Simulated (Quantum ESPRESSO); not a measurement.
Molecular dynamics of Re (part 1 of 3)

System: Re (4 atoms in the cell).
Method: Kohn-Sham DFT of a periodic cell, BLYP with D2, JTH 2.0 PBE, spin-polarised (Quantum ESPRESSO 7.5).

The structure derives from a Materials Project entry.

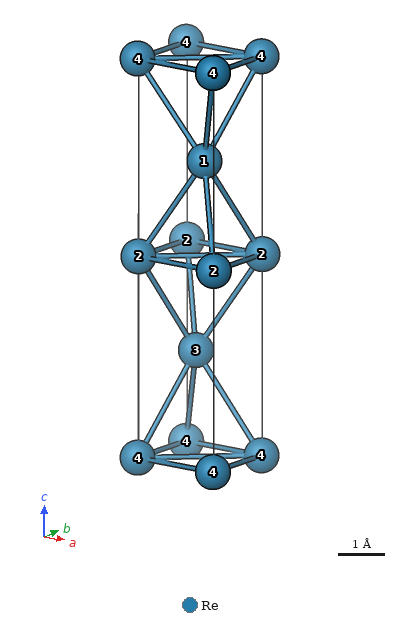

The structure as given in the input (ball-and-stick view of the cell of the calculation, seen slightly off an axis; atoms are numbered from 1 in the order of the input).

## The input
```
&CONTROL
  calculation = 'md'
  prefix = 'pwscf'
  outdir = './tmp'
  pseudo_dir = './pseudo'
  tprnfor = .true.
  disk_io = 'low'
  nstep = 20
  dt = 40
/
&SYSTEM
  ibrav = 0
  nat = 4
  ntyp = 1
  ecutwfc = 36
  ecutrho = 216
  nbnd = 43
  input_dft = 'blyp'
  occupations = 'smearing'
  smearing = 'mv'
  degauss = 0.00734986
  nspin = 2
  starting_magnetization(1) = 0.0667
  vdw_corr = 'grimme-d2'
  london_s6 = 1.2
  nosym = .true.
/
&ELECTRONS
  conv_thr = 1d-08
  electron_maxstep = 120
  mixing_beta = 0.3
/
&IONS
  ion_temperature = 'berendsen'
  tempw = 300
  nraise = 5
  pot_extrapolation = 'second_order'
  wfc_extrapolation = 'second_order'
/
ATOMIC_SPECIES
Re   186.2070 Re.GGA_PBE-JTH.UPF
CELL_PARAMETERS angstrom
   2.7663873939    0.0000000000    0.0000000000
  -1.3831936969    2.3957617598    0.0000000000
   0.0000000000    0.0000000000    8.9388451600
ATOMIC_POSITIONS angstrom
Re     1.4031946778    0.7690586910    6.7119196041
Re    -0.0233026642    0.0168637670    4.4756440162
Re    -0.0002724891    1.5946357977    2.2395829606
Re    -0.0289792911   -0.0041806043   -0.0303741959
K_POINTS automatic
4 4 1 0 0 0
```

Hardware: 1 thread of Arm Neoverse V1, 24 GiB of memory available, shared host.

Command:
```bash
OMP_NUM_THREADS=1 pw.x -in pw.in > pw.out
```

## Output
```
This program is part of the open-source Quantum ESPRESSO suite
     for quantum simulation of materials; please cite
         "P. Giannozzi et al., J. Phys.:Condens. Matter 21 395502 (2009);
         "P. Giannozzi et al., J. Phys.:Condens. Matter 29 465901 (2017);
         "P. Giannozzi et al., J. Chem. Phys. 152 154105 (2020);
          URL
     in publications or presentations arising from this work. More details at

     file Re.GGA_PBE-JTH.UPF: wavefunction(s)  6P 5D 0D renormalized

     IMPORTANT: XC functional enforced from input :
     Exchange-correlation= BLYP
                           (   1   3   1   3   0   0   0)
     Any further DFT definition will be discarded
     Please, verify this is what you really want

     G-vector sticks info
     --------------------
     sticks:   dense  smooth     PW     G-vecs:    dense   smooth      PW
     Sum         421     265     91                21451    11561    2469

     Using Slab Decomposition

     bravais-lattice index     =            0
     lattice parameter (alat)  =       5.2277  a.u.
     unit-cell volume          =     399.7925 (a.u.)^3
     number of atoms/cell      =            4
     number of atomic types    =            1
     number of electrons       =        60.00
     number of Kohn-Sham states=           43
     kinetic-energy cutoff     =      36.0000  Ry
     charge density cutoff     =     216.0000  Ry
     scf convergence threshold =      1.0E-08
     mixing beta               =       0.3000
     number of iterations used =            8  plain     mixing
     energy convergence thresh.=      0.0E+00
     force convergence thresh. =      0.0E+00
     Exchange-correlation= BLYP
                           (   1   3   1   3   0   0   0)
     nstep                     =           20

     celldm(1)=   5.227715  celldm(2)=   0.000000  celldm(3)=   0.000000
     celldm(4)=   0.000000  celldm(5)=   0.000000  celldm(6)=   0.000000

     crystal axes: (cart. coord. in units of alat)
               a(1) = (   1.000000   0.000000   0.000000 )
               a(2) = (  -0.500000   0.866025   0.000000 )
               a(3) = (   0.000000   0.000000   3.231234 )

     reciprocal axes: (cart. coord. in units 2 pi/alat)
               b(1) = (  1.000000  0.577350 -0.000000 )
               b(2) = (  0.000000  1.154701  0.000000 )
               b(3) = (  0.000000 -0.000000  0.309479 )

     PseudoPot. # 1 for Re read from file:
     Re.GGA_PBE-JTH.UPF
     Pseudo is Projector augmented-wave + core cor, Zval = 15.0
     Generated using ATOMPAW code
     Shape of augmentation charge: BESSEL
     Using radial grid of 1123 points,  6 beta functions with:
                l(1) =   0
                l(2) =   0
                l(3) =   1
                l(4) =   1
                l(5) =   2
                l(6) =   2
     Q(r) pseudized with 0 coefficients

     atomic species   valence    mass     pseudopotential
     Re               15.00   186.20700     Re( 1.00)

     Starting magnetic structure
     atomic species   magnetization
     Re              0.067

     No symmetry found

   Cartesian axes

     site n.     atom                  positions (alat units)
         1        Re     tau(   1) = (   0.5072300   0.2780011   2.4262399  )
         2        Re     tau(   2) = (  -0.0084235   0.0060960   1.6178660  )
         3        Re     tau(   3) = (  -0.0000985   0.5764326   0.8095695  )
         4        Re     tau(   4) = (  -0.0104755  -0.0015112  -0.0109797  )

     -------------------------------------------------
     Parameters for Dispersion (Grimme-D2) Correction:
     -------------------------------------------------
       atom      VdW radius       C_6

        Re         3.349       2818.308

     number of k points=    10  Marzari-Vanderbilt smearing, width (Ry)=  0.0073
                       cart. coord. in units 2pi/alat
        k(    1) = (   0.0000000   0.0000000   0.0000000), wk =   0.0625000
        k(    2) = (   0.0000000   0.2886751   0.0000000), wk =   0.1250000
        k(    3) = (   0.0000000  -0.5773503   0.0000000), wk =   0.0625000
        k(    4) = (   0.2500000   0.1443376   0.0000000), wk =   0.1250000
        k(    5) = (   0.2500000   0.4330127   0.0000000), wk =   0.1250000
        k(    6) = (   0.2500000  -0.4330127   0.0000000), wk =   0.1250000
        k(    7) = (   0.2500000  -0.1443376   0.0000000), wk =   0.1250000
        k(    8) = (  -0.5000000  -0.2886751   0.0000000), wk =   0.0625000
        k(    9) = (  -0.5000000   0.0000000   0.0000000), wk =   0.1250000
        k(   10) = (  -0.5000000  -0.8660254   0.0000000), wk =   0.0625000

     Dense  grid:    21451 G-vectors     FFT dimensions: (  25,  25,  80)

     Smooth grid:    11561 G-vectors     FFT dimensions: (  20,  20,  72)

     Check: negative core charge=   -0.000013
     Generating pointlists ...
     new r_m :   0.4002 (alat units)  2.0921 (a.u.) for type    1

     Initial potential from superposition of free atoms

     starting charge      59.9988, renormalised to      60.0000
     Starting wfcs are   72 randomized atomic wfcs

     Self-consistent Calculation

     iteration #  1     ecut=    36.00 Ry     beta= 0.30
     Davidson diagonalization with overlap
     c_bands:  4 eigenvalues not converged
     c_bands:  4 eigenvalues not converged
     c_bands:  4 eigenvalues not converged
     c_bands:  4 eigenvalues not converged
     c_bands:  4 eigenvalues not converged
     c_bands:  4 eigenvalues not converged
     c_bands:  4 eigenvalues not converged
     c_bands:  4 eigenvalues not converged
     c_bands:  4 eigenvalues not converged
     c_bands:  4 eigenvalues not converged
     c_bands:  4 eigenvalues not converged
     c_bands:  4 eigenvalues not converged
     c_bands:  4 eigenvalues not converged
     c_bands:  4 eigenvalues not converged
     c_bands:  4 eigenvalues not converged
     c_bands:  4 eigenvalues not converged
     c_bands:  4 eigenvalues not converged
     c_bands:  4 eigenvalues not converged
     c_bands:  4 eigenvalues not converged
     c_bands:  4 eigenvalues not converged
     ethr =  1.00E-02,  avg # of iterations = 21.0

     total energy              =   -3020.21271046 Ry
     estimated scf accuracy    <       5.60881801 Ry

     total magnetization       =     0.49 Bohr mag/cell
     absolute magnetization    =     0.55 Bohr mag/cell

     iteration #  2     ecut=    36.00 Ry     beta= 0.30
     Davidson diagonalization with overlap
     ethr =  9.35E-03,  avg # of iterations =  5.0

     total energy              =   -3187.97184475 Ry
     estimated scf accuracy    <      51.47349399 Ry

     total magnetization       =     0.49 Bohr mag/cell
     absolute magnetization    =     0.52 Bohr mag/cell

     iteration #  3     ecut=    36.00 Ry     beta= 0.30
     Davidson diagonalization with overlap
     ethr =  9.35E-03,  avg # of iterations =  3.1

     total energy              =   -3190.11176566 Ry
     estimated scf accuracy    <       4.84926468 Ry

     total magnetization       =     0.25 Bohr mag/cell
     absolute magnetization    =     0.28 Bohr mag/cell

     iteration #  4     ecut=    36.00 Ry     beta= 0.30
     Davidson diagonalization with overlap
     ethr =  8.08E-03,  avg # of iterations =  1.1

     total energy              =   -3190.41918469 Ry
     estimated scf accuracy    <       2.22093222 Ry

     total magnetization       =     0.17 Bohr mag/cell
     absolute magnetization    =     0.23 Bohr mag/cell

     iteration #  5     ecut=    36.00 Ry     beta= 0.30
     Davidson diagonalization with overlap
     ethr =  3.70E-03,  avg # of iterations =  1.4

     total energy              =   -3190.43929635 Ry
     estimated scf accuracy    <       1.67817033 Ry

     total magnetization       =     0.19 Bohr mag/cell
     absolute magnetization    =     0.24 Bohr mag/cell

     iteration #  6     ecut=    36.00 Ry     beta= 0.30
     Davidson diagonalization with overlap
     ethr =  2.80E-03,  avg # of iterations =  1.4

     total energy              =   -3190.41907189 Ry
     estimated scf accuracy    <       0.42435099 Ry

     total magnetization       =     0.16 Bohr mag/cell
     absolute magnetization    =     0.22 Bohr mag/cell

     iteration #  7     ecut=    36.00 Ry     beta= 0.30
     Davidson diagonalization with overlap
     ethr =  7.07E-04,  avg # of iterations =  1.8

     total energy              =   -3190.43457206 Ry
     estimated scf accuracy    <       0.10799319 Ry

     total magnetization       =     0.19 Bohr mag/cell
     absolute magnetization    =     0.23 Bohr mag/cell

     iteration #  8     ecut=    36.00 Ry     beta= 0.30
     Davidson diagonalization with overlap
     ethr =  1.80E-04,  avg # of iterations =  2.0

     total energy              =   -3190.42913528 Ry
     estimated scf accuracy    <       0.09159567 Ry

     total magnetization       =     0.18 Bohr mag/cell
     absolute magnetization    =     0.22 Bohr mag/cell

     iteration #  9     ecut=    36.00 Ry     beta= 0.30
     Davidson diagonalization with overlap
     ethr =  1.53E-04,  avg # of iterations =  2.3

     total energy              =   -3190.43569661 Ry
     estimated scf accuracy    <       0.01139113 Ry

     total magnetization       =     0.14 Bohr mag/cell
     absolute magnetization    =     0.16 Bohr mag/cell

     iteration # 10     ecut=    36.00 Ry     beta= 0.30
     Davidson diagonalization with overlap
     ethr =  1.90E-05,  avg # of iterations =  2.5

     total energy              =   -3190.43502271 Ry
     estimated scf accuracy    <       0.01953730 Ry

     total magnetization       =     0.10 Bohr mag/cell
     absolute magnetization    =     0.12 Bohr mag/cell

[... 198 further cycles ...]
     iteration #  9     ecut=    36.00 Ry     beta= 0.30
     Davidson diagonalization with overlap
     ethr =  1.01E-10,  avg # of iterations =  2.0

     Magnetic moment per site  (integrated on atomic sphere of radius R)
     atom   1 (R=0.392)  charge= 12.3884  magn=  0.0000
     atom   2 (R=0.392)  charge= 12.3413  magn=  0.0000
     atom   3 (R=0.392)  charge= 12.2765  magn=  0.0000
     atom   4 (R=0.392)  charge= 12.3405  magn=  0.0000

     End of self-consistent calculation

 ------ SPIN UP ------------

          k = 0.0000 0.0000 0.0000 (  1401 PWs)   bands (ev):

   -56.0017 -55.8799 -55.8476 -55.7606 -18.4516 -17.9271 -17.7802 -17.3951
   -17.3811 -17.3098 -17.2669 -17.2524 -17.2433 -17.1727 -17.1435 -17.1183
    14.2570  16.5584  16.6323  17.4028  21.2805  21.7246  22.0475  22.0663
    22.1003  22.1342  22.3489  22.7211  22.7476  22.8992  23.0470  24.3851
    24.7349  24.8350  25.4944  25.5257  26.4173  26.5443  27.5280  27.9097
    33.7535  36.8003  37.5253

          k = 0.0000 0.2887 0.0000 (  1451 PWs)   bands (ev):

   -55.9627 -55.8340 -55.8119 -55.7375 -18.2587 -18.0137 -17.9652 -17.7861
   -17.6766 -17.5494 -17.5194 -17.4416 -17.4060 -17.3547 -17.2416 -17.2031
    16.4136  18.0516  18.0802  18.8842  20.1167  20.4172  20.6930  21.0051
    21.9391  22.1041  22.6034  22.6684  23.4242  23.6808  24.0313  24.3200
    24.8320  24.8847  25.9748  26.4332  27.0386  27.2442  28.1668  32.2431
    33.0125  38.2407  38.4699

          k = 0.0000-0.5774 0.0000 (  1460 PWs)   bands (ev):

   -55.9236 -55.7834 -55.7760 -55.7187 -18.3659 -18.3355 -18.1791 -18.0877
   -17.8355 -17.7407 -17.6397 -17.5267 -17.4815 -17.4568 -17.3548 -17.2838
    17.4008  17.4991  18.0391  18.7509  19.2996  19.8263  20.2056  21.3742
    21.9299  22.0427  23.2296  24.1460  24.5115  25.2962  26.4782  27.8184
    27.9123  27.9199  28.0617  28.3181  28.4433  28.5010  30.4427  30.7381
    33.4604  33.8435  34.2877

          k = 0.2500 0.1443 0.0000 (  1451 PWs)   bands (ev):

   -55.9622 -55.8355 -55.8120 -55.7366 -18.2539 -18.0204 -17.9735 -17.7834
   -17.6748 -17.5389 -17.5123 -17.4438 -17.4163 -17.3543 -17.2450 -17.1994
    16.4238  18.0491  18.0723  18.8949  20.1103  20.4050  20.7518  20.9976
    21.8942  22.0565  22.6107  22.6565  23.3921  23.6693  23.9983  24.3853
    24.7750  24.9250  26.0088  26.4576  27.0862  27.2881  28.1502  32.3221
    32.9078  38.1433  38.4897

          k = 0.2500 0.4330 0.0000 (  1467 PWs)   bands (ev):

   -55.9231 -55.7855 -55.7761 -55.7171 -18.1969 -18.1581 -18.0458 -17.9914
   -17.9642 -17.8297 -17.6739 -17.6583 -17.5824 -17.5295 -17.3752 -17.3282
    18.7508  18.7855  19.1753  19.2562  19.9477  20.0587  20.7344  21.0461
    21.1633  21.4236  22.0966  22.2324  23.3082  23.5646  25.2858  25.5897
    25.8918  27.3961  28.0256  28.0594  29.6630  30.1741  30.7523  32.8303
    33.5505  34.8241  35.8002

          k = 0.2500-0.4330 0.0000 (  1467 PWs)   bands (ev):

   -55.9233 -55.7806 -55.7760 -55.7217 -18.2102 -18.1842 -18.0584 -17.9854
   -17.9560 -17.8156 -17.6617 -17.6485 -17.5410 -17.5081 -17.3951 -17.3712
    18.7122  18.7515  19.2025  19.3103  19.9200  20.1010  20.8817  20.9952
    21.2701  21.3587  21.9528  22.2262  23.3431  23.6279  25.2731  25.4066
    25.8377  27.6267  27.8408  28.1219  29.6808  30.1617  30.7513  32.7993
    33.5572  34.8706  35.7646

          k = 0.2500-0.1443 0.0000 (  1451 PWs)   bands (ev):

   -55.9624 -55.8322 -55.8120 -55.7395 -18.2401 -18.0323 -17.9940 -17.8020
   -17.6811 -17.5183 -17.5094 -17.4238 -17.3931 -17.3480 -17.2645 -17.2112
    16.4451  18.0295  18.0504  18.9987  20.0888  20.4152  20.8855  20.9149
    21.8947  22.0379  22.5583  22.7465  23.1244  23.6364  23.9358  24.4632
    24.7725  24.9204  26.1170  26.4935  27.0450  27.4027  28.0042  32.5775
    32.8937  38.0609  38.4266

          k =-0.5000-0.2887 0.0000 (  1460 PWs)   bands (ev):

   -55.9225 -55.7873 -55.7761 -55.7157 -18.3698 -18.3383 -18.1808 -18.0852
   -17.8204 -17.7499 -17.6357 -17.5252 -17.4891 -17.4598 -17.3534 -17.2804
    17.4128  17.4978  18.0389  18.7445  19.3233  19.8110  20.1866  21.3601
    21.9295  22.0510  23.2070  24.1347  24.4976  25.3560  26.3159  27.8598
    27.8780  28.0300  28.1011  28.3094  28.4590  28.5149  30.3402  30.8335
    33.7943  33.9922  34.1988

          k =-0.5000 0.0000 0.0000 (  1467 PWs)   bands (ev):

   -55.9228 -55.7827 -55.7761 -55.7200 -18.2177 -18.1898 -18.0513 -17.9838
   -17.9475 -17.8112 -17.6599 -17.6452 -17.5682 -17.5074 -17.3910 -17.3626
    18.6875  18.7295  19.2152  19.3312  19.9331  20.0859  20.8643  21.0757
    21.2332  21.4188  21.9383  22.1595  23.3683  23.6095  25.2397  25.4005
    25.8526  27.5540  27.8988  28.1656  29.6925  30.1622  30.7646  32.7390
    33.6107  34.8767  35.8611

          k =-0.5000-0.8660 0.0000 (  1460 PWs)   bands (ev):

   -55.9229 -55.7771 -55.7762 -55.7252 -18.3801 -18.3540 -18.1887 -18.1129
   -17.8074 -17.6770 -17.6318 -17.5156 -17.4573 -17.4458 -17.4329 -17.2879
    17.4263  17.4861  18.0628  18.7522  19.3977  19.8598  20.2731  21.1696
    21.9595  21.9968  23.1588  24.1433  24.5022  25.4084  26.1924  27.7963
    27.8976  28.0517  28.0586  28.3846  28.4247  28.4832  30.4864  30.6419
    33.5888  34.1332  34.6634

 ------ SPIN DOWN ----------

          k = 0.0000 0.0000 0.0000 (  1401 PWs)   bands (ev):

   -56.0017 -55.8799 -55.8476 -55.7606 -18.4516 -17.9271 -17.7802 -17.3951
   -17.3811 -17.3098 -17.2669 -17.2524 -17.2433 -17.1727 -17.1435 -17.1183
    14.2570  16.5584  16.6323  17.4028  21.2805  21.7246  22.0475  22.0663
    22.1003  22.1342  22.3489  22.7211  22.7476  22.8992  23.0470  24.3851
    24.7349  24.8350  25.4944  25.5257  26.4173  26.5443  27.5280  27.9097
    33.7535  36.8003  37.5253
```

The BLYP+D2 dynamics run behind this (4 atoms in its input) took 15 min of wall time on one thread of Arm Neoverse V1. The machine was shared with other jobs.
